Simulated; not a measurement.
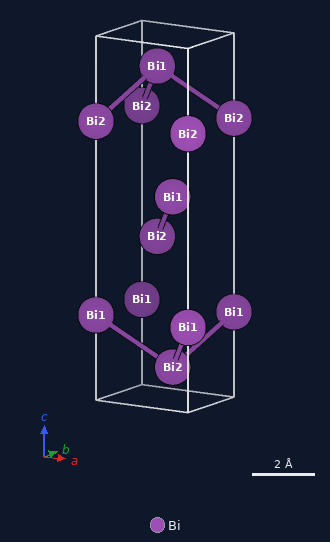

**Figure 1.** The input geometry (ball-and-stick view of the cell 3 times as large as that of the calculation, set on its symmetry axes, seen slightly off an axis; atoms are numbered from 1 in the order of the input).

**Run report: Bi, band-structure calculation**

- system: Bi (R-3m, 2 atoms in the cell)
- method: DFT, PBE, PAW with the program's default frozen-core files, scalar-relativistic, no spin polarisation

The structure derives from an entry of the Crystallography Open Database. It belongs to a series of runs on one base structure; here: PAW files in place of LAPW. Figures and captions count atoms from 1; the log counts them from 0 in places.

### Output
```
Bi: output.efg is read without spin–orbit coupling, which moves field gradients at and beside such atoms by some per cent and up to a factor of two; PAW files take it under magnetization.noncollinear and magnetization.spin_orbit
Engine: dft, x86_64-unknown-linux-gnu
Pseudopotentials: kind: paw
Pseudopotential: Bi, paw, valence charge 15, recommended cutoff 420 eV (normal), Bi.paw
Functional definition: PBE
  parameter kappa = 0.804
  parameter beta = 0.06672455060314922
  exchange = pbe_x(kappa = kappa, mu = beta*pi^2/3)
  correlation = pbe_c(beta = beta)
Crystal: 2 atoms, lattice volume = 70.766 Å³
Basis set: ecut = 420 eV, 1381 PW (Γ), exchange–correlation on 64×64×64 points (8 copies of the dense FFT grid, shifted against one another)
Bands: 19, of which v1, the nominal top of the filled ones, is band 15 counted from 1 (14 counted from 0)
Symmetry: 12 space group operations
Space group: R-3m (ITA 166), of the structure as read, at distance tolerance 4.1e-5 Å
k-points: 146 of 1331
Non-local potential: Bi, projectors of the file, l = 0: 2, l = 1: 2, l = 2: 2, l = 3: 2
PAW form: soft (Blöchl's): semilocal exchange-correlation on the pseudo side does not see the compensation charge
PAW one-centre angular grid: Bi, 590 points (default); XC on 64 Gauss nodes
Initial density: superposition of atomic densities (neutral atoms: chi_scale 0, normalization atom), corrected by the library's trained network
Initial wavefunctions: pseudopotential atomic-orbital guess
Functional: x = pbe(κ = 0.804, μ = 0.2195149727645171), c = pbe(β = 0.06672455060314922)
SCF iter   1: F=—  HF=-24793.089725 eV  |F-HF|=—  |Δ(HF+E_count)|=         —  Δρ=1.34e-3  dr2=1.32e-3  ethr=1.77e-3  ⟨swp⟩=6.6  Hψ=14176  notcnv=0
preconditioner: auto → none  [insulator: Δε(μ)=0.164 eV  Ē_g=20.323 eV  σ=0.030 eV  W_gap=0.54  n_scr=14 (ndim 8)  ℏωp=24.2 eV  f_vac=0.004  D(μ)=0.20/eV (n_scr^D=0)  ε∞_Penn≈2.4]
SCF iter   2: F=—  HF=-24793.088787 eV  |F-HF|=—  |Δ(HF+E_count)|=   9.38e-4  Δρ=6.50e-4  dr2=2.11e-4  ethr=4.40e-6  ⟨swp⟩=2.3  Hψ=6530  notcnv=0
SCF iter   3: F=—  HF=-24793.088848 eV  |F-HF|=—  |Δ(HF+E_count)|=   6.06e-5  Δρ=3.04e-4  dr2=3.49e-5  ethr=7.02e-7  ⟨swp⟩=3.0  Hψ=4965  notcnv=0
SCF iter   4: F=—  HF=-24793.088899 eV  |F-HF|=—  |Δ(HF+E_count)|=   5.16e-5  Δρ=6.65e-5  dr2=1.77e-6  ethr=1.16e-7  ⟨swp⟩=2.0  Hψ=3428  notcnv=0
iter 5 did not close the SCF: its close was put off for the readings that it lacked (scf_convergence_deferred on its scf_iter line)
SCF iter   5: F=-24793.088901 eV  HF=-24793.088901 eV  |F-HF|=1.31e-8  |Δ(HF+E_count)|=   1.78e-6  Δρ=5.27e-6  dr2=1.28e-8  ethr=5.89e-9  ⟨swp⟩=3.0  Hψ=4977  notcnv=0
SCF iter   6: F=-24793.088901 eV  HF=-24793.088901 eV  |F-HF|=2.11e-10  |Δ(HF+E_count)|=   1.73e-8  Δρ=6.62e-7  dr2=1.30e-10  ethr=4.26e-11  ⟨swp⟩=6.3  Hψ=18509  notcnv=0
SCF 1 converged in 6 iterations: F = -24793.088901 eV  dr2 = 1.30e-10
  greatest PAW one-centre occupation: 0.987 electrons in one spin orbital (limit 2), on the Bi atom at site 1 (counted from 0), in its partial waves of l = 2
NSCF: frozen V_eff on 113 k-points
SCF converged after 6 iterations
Free energy (F): -24793.088901 eV
Harris-Foulkes:  -24793.088901 eV  (|F-HF|=2.11e-10)
Internal energy: -24793.088298 eV  (E = F + TS)
E sigma→0 (E₀):  -24793.088600 eV
Entropy (-TS):   -0.000603 eV (-0.302 meV/atom)
Fermi energy:    9.621293 eV
--- Per-component energies (eV) ---
  E_band       = -219.966268
  E_kinetic    = 604.989014
  E_local      = -3122.983811  (includes V_loc(G=0)·N_el)
  E_nonlocal   = 1118.896970
  E_hartree    = 1019.752161
  E_xc         = -302.314818
  E_vxc        = -288.212777  (∫ρ·V_xc dr)
  E_paw        = -21326.434553  (= ΣΔE_a)
  E_vpaw       = -572.159284  (= ΣTr[D̂ρ^β])
  E_aug_tail   = -0.000870  (compensation charges beyond the density's cutoff)
  E_ewald      = -2784.992390
  E_smearing   = -0.000603  (= −TS)
  E_closure    = 0.000000  (closes the sum)
  Σ components = -24793.088901   (vs F -24793.088901, Δ=0.00e0)
--- Forces (eV/Å), atoms counted from 1 ---
  atom   1  Bi     0.00000000     0.00000000     0.19063637
  atom   2  Bi     0.00000000    -0.00000000    -0.19063637
  max |Σ_I F_I| component: 5.55e-17 eV/Å
--- Stress (GPa, compression-positive) ---
        1.738139       0.000000      -0.000000
        0.000000       1.738139       0.000000
        0.000000       0.000000       1.854418
  P = ⅓ Tr σ = 1.7769 GPa (17.769 kbar)
--- PAW observables at the nuclei: V_zz in 10²¹ V/m², potentials from the cell's mean, atoms counted from 1 ---
  atom   1  Bi V_zz =    -3.645270   η = 0.0000   by run symmetry: allowed
            electrostatic potential = -17830.691380 V   contact ρ = 17906341.044905 e/Å³
  atom   2  Bi V_zz =    -3.645270   η = 0.0000   by run symmetry: allowed
            electrostatic potential = -17830.691380 V   contact ρ = 17906341.044905 e/Å³
--- Band table (eV; the first three rows and the last of 146) ---
  k-point 0: bands = ["-13.2888", "-13.2888", "-13.1399", "-13.1399", "-13.1218", "-12.9563", "-12.9457", "-12.9457", "-12.8234", "-12.8234", "-3.4084", "2.1890", "8.1763", "8.4358", "8.4358", "12.1268", "12.5972", "12.5972", "15.2952"]
  k-point 1: bands = ["-13.2830", "-13.2812", "-13.1372", "-13.1353", "-13.1179", "-12.9600", "-12.9496", "-12.9483", "-12.8318", "-12.8296", "-3.3311", "2.0081", "8.2147", "8.4283", "8.4333", "12.0055", "12.2201", "12.4092", "14.9001"]
  k-point 2: bands = ["-13.2664", "-13.2591", "-13.1301", "-13.1220", "-13.1060", "-12.9723", "-12.9609", "-12.9544", "-12.8556", "-12.8472", "-3.1013", "1.5155", "8.2539", "8.4150", "8.4985", "11.3460", "11.7673", "11.9463", "14.6816"]
  k-point 145: bands = ["-13.2020", "-13.2020", "-13.1061", "-13.1035", "-13.0831", "-12.9915", "-12.9740", "-12.9726", "-12.9209", "-12.9193", "-2.1402", "-0.2152", "7.6302", "8.7265", "9.1942", "10.1696", "10.7166", "11.7513", "16.3521"]
--- Löwdin populations: 2 sites ---
  site symbol       q [e]
     0     Bi     14.9709
     1     Bi     14.9709
  spilling = 0.001941 (of n_electrons = 30.000000)
--- Bader charges: 2 sites ---
  site symbol  charge [e]  shift [e]
     0     Bi      0.0000     0.0000
     1     Bi      0.0000     0.0000
  estimated error of the sums over rays = 1.8e-4 e
```

### File bader_charges.tsv
```
# site	symbol	x_ang	y_ang	z_ang	partial_charge_e	electrons	volume_ang3	relative_density_drop	shared_charge_e	partial_wave_shift_e
# quadrature_error_electrons = 1.8e-4
0	Bi	0.0000	0.0000	2.7744	0.00000	83.00000	35.38	-	0.00000	0.00000
1	Bi	0.0000	0.0000	9.0876	0.00001	82.99999	35.38	-	0.00001	0.00000
```

### File populations.tsv
```
# site	symbol	l	j	q
# orbitals = lowdin
# n_electrons = 30.000000
# spilling = 0.001941
0	Bi	0_6S	-	1.885327
0	Bi	1_6P	-	3.088942
0	Bi	2_5D	-	9.996621
1	Bi	0_6S	-	1.885327
1	Bi	1_6P	-	3.088942
1	Bi	2_5D	-	9.996621
```

### File rho_z.tsv
```
# z_ang	rho[e/angstrom^3]
# format = dft-planar-average/11
# lattice	2.272999678	1.312316976	3.954000000
# lattice	-2.272999678	1.312316976	3.954000000
# lattice	0.000000000	-2.624633952	3.954000000
# sites	2
# site	83	0.000000000	0.000000000	2.774403180
# site	83	0.000000000	0.000000000	9.087596820
0.000000	2.520427e-1
0.148307	2.699950e-1
0.296614	3.204374e-1
0.444921	3.934124e-1
0.593228	4.747957e-1
0.741535	5.503350e-1
0.889841	6.081780e-1
1.038148	6.388755e-1
1.186455	6.361270e-1
1.334762	6.000499e-1
1.483069	5.369370e-1
1.631376	4.559429e-1
1.779683	3.685297e-1
1.927990	2.879429e-1
2.076297	2.275219e-1
2.224604	1.948947e-1
2.372911	1.858005e-1
2.521218	1.948947e-1
2.669524	2.275219e-1
2.817831	2.879429e-1
2.966138	3.685297e-1
3.114445	4.559429e-1
3.262752	5.369370e-1
3.411059	6.000499e-1
3.559366	6.361270e-1
3.707673	6.388755e-1
3.855980	6.081780e-1
4.004287	5.503350e-1
4.152594	4.747957e-1
4.300901	3.934124e-1
4.449207	3.204374e-1
4.597514	2.699950e-1
```

### File v_z.tsv
```
# z_ang	v_es[eV]	v_tot[eV]
# format = dft-planar-average/11
# xc	pbe
# density_cutoff_ev	1680
# datasets	Bi=:simpson_from_first_knot:soft
# lattice	2.272999678	1.312316976	3.954000000
# lattice	-2.272999678	1.312316976	3.954000000
# lattice	0.000000000	-2.624633952	3.954000000
# sites	2
# site	83	0.000000000	0.000000000	2.774403180
# site	83	0.000000000	0.000000000	9.087596820
0.000000	6.749136e0	-2.505708e0
0.148307	6.428352e0	-2.871517e0
0.296614	5.537789e0	-3.864602e0
0.444921	4.289240e0	-5.223701e0
0.593228	2.970219e0	-6.638516e0
0.741535	1.832725e0	-7.844829e0
0.889841	1.036951e0	-8.676892e0
1.038148	6.563642e-1	-9.056591e0
1.186455	7.114714e-1	-8.952570e0
1.334762	1.207555e0	-8.362183e0
1.483069	2.134201e0	-7.308362e0
1.631376	3.426862e0	-5.860841e0
1.779683	4.935255e0	-4.172720e0
1.927990	6.420169e0	-2.486302e0
2.076297	7.615733e0	-1.089347e0
2.224604	8.344345e0	-2.123047e-1
2.372911	8.579036e0	7.537558e-2
2.521218	8.344345e0	-2.123047e-1
2.669524	7.615733e0	-1.089347e0
2.817831	6.420169e0	-2.486302e0
2.966138	4.935255e0	-4.172720e0
3.114445	3.426862e0	-5.860841e0
3.262752	2.134201e0	-7.308362e0
3.411059	1.207555e0	-8.362183e0
3.559366	7.114714e-1	-8.952570e0
3.707673	6.563642e-1	-9.056591e0
3.855980	1.036951e0	-8.676892e0
4.004287	1.832725e0	-7.844829e0
4.152594	2.970219e0	-6.638516e0
4.300901	4.289240e0	-5.223701e0
4.449207	5.537789e0	-3.864602e0
4.597514	6.428352e0	-2.871517e0
```

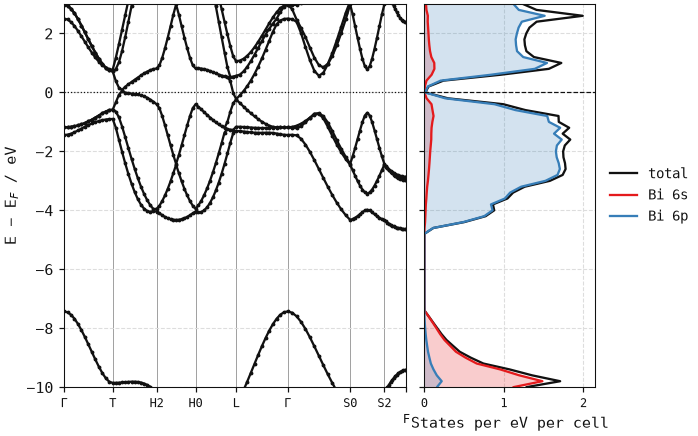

**Figure 2.** Band structure along Γ–T–H2–H0–L–Γ–S0–S2–F and density of states (projected on Löwdin-orthogonalised atomic shells), with energies from the Fermi level. Bands cross the Fermi level: a metal at this level of theory.

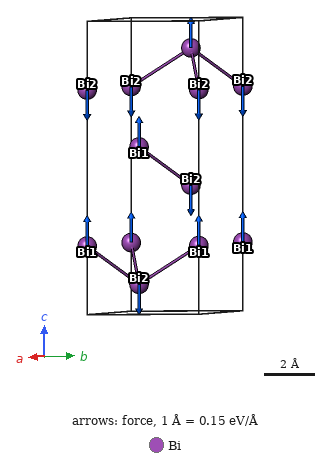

**Figure 3.** Forces on the atoms as blue arrows (ball-and-stick view of the cell 3 times as large as that of the calculation, set on its symmetry axes, seen at an oblique angle; atoms are numbered from 1 in the order of the input). The largest act on Bi1, Bi2 (0.19 eV/Å). The geometry is not a stationary point of this energy.

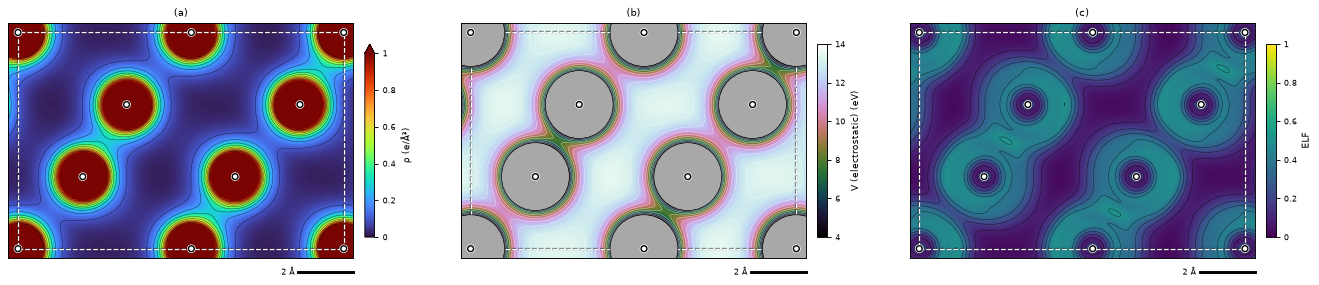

**Figure 4.** (a) valence charge density (pseudo); (b) electrostatic potential energy of an electron; (c) electron localisation function on the (110) plane of the conventional cell. Circles mark the nuclei in the plane (Bi). Grey discs, where drawn, cover atomic cores. Atoms in the plane: Bi. Bi–Bi (3.07 Å): the density is about 0.29 e/Å³ at the midpoint; the ELF is about 0.50 at the midpoint, which marks nearly free electrons, as in a simple metal. Away from the nuclei the density in this plane falls to 0.02 e/Å³ at its lowest. Outside the cores the potential energy rises away from the atoms and is highest about 2.8 Å from the nearest atoms; outside the discs it spans about 9 eV, and its zero is arbitrary. The fields are those of the smooth PAW valence density.

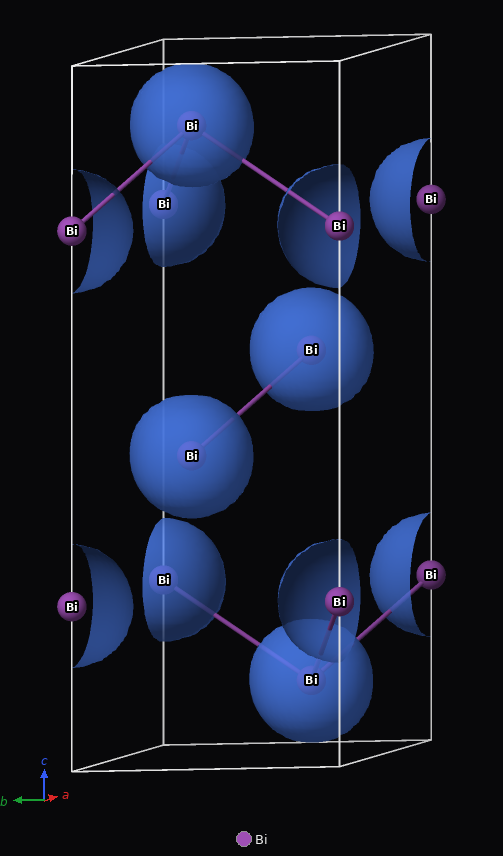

**Figure 5.** Isosurface of the valence pseudo-density at 0.6 e/Å³ (blue), seen at an oblique angle. Sticks mark near contacts. The outline is the cell set on symmetry axes. At this value the density breaks into separate islands; it holds about 70 % of the electrons treated as valence (semicore included). It is pinched off along the Bi–Bi (3.07 Å) contacts. On the grid the lowest density along these lines, outside the cores, is 0.29 e/Å³ (Bi–Bi, 3.07 Å).

The run was set up as follows.

### Input
```yaml
crystal:
  lattice:
    - [2.2729996784, 1.3123169762, 3.954]
    - [-2.2729996784, 1.3123169762, 3.954]
    - [0.0, -2.6246339523, 3.954]
  atoms:
    - { symbol: Bi, position: [0.23389, 0.23389, 0.23389] }
    - { symbol: Bi, position: [0.76611, 0.76611, 0.76611] }
kpoints:
  mp_grid: { grid: [11, 11, 11] }
  band_path:
    path:
      - [0.0, 0.0, 0.0]
      - [0.5, 0.5, 0.5]
      - [0.7598966753, 0.2401033247, 0.5]
      - [0.5, -0.2401033247, 0.2401033247]
      - [0.5, 0.0, 0.0]
      - [0.0, 0.0, 0.0]
      - [0.3700516624, -0.3700516624, 0.0]
      - [0.6299483376, 0.0, 0.3700516624]
      - [0.5, 0.0, 0.5]
    npoints: 14
scf:
  occupations: { method: fermi_dirac, width: 0.03 }
hamiltonian:
  xc: pbe
  pseudopotentials: { kind: paw }
output:
  forces: true
  stress: true
  eigenvalues: true
  efg: { contact_densities: true }
  populations: true
  bader: true
  dos: { projected: true, de: 0.2, e_range: [-14, 8] }
  write_density: true
  write_potential: true
  elf: true
  volumetric_format: npy
```

Launch command:
```bash
dft run input.yaml --threads 1 --pin off --max-ram 3072MiB --backend cpu --events-out ev --progress --plain --runs-dir out
```

### Summary

```tsv
quantity	value
outcome	converged
space group (tolerance 0.01 Å)	R-3m (166)
electrons treated	30
free energy	−24793.0889 eV
Fermi energy	9.621 eV
pressure	1.78 GPa
field gradient V_zz (10²¹ V/m²)	Bi −3.65, Bi −3.65
electronic character	metal
largest force (length of the vector)	0.191 eV/Å
hardware	1 thread of Intel Xeon @ 2.90GHz (Ice Lake), 32 GiB of memory available, shared host
wall time	28 s
peak memory	0.55 GiB
```

### Notes

The program warns: the field gradients leave out spin–orbit coupling. Spin–orbit coupling is left out, which matters for Bi.
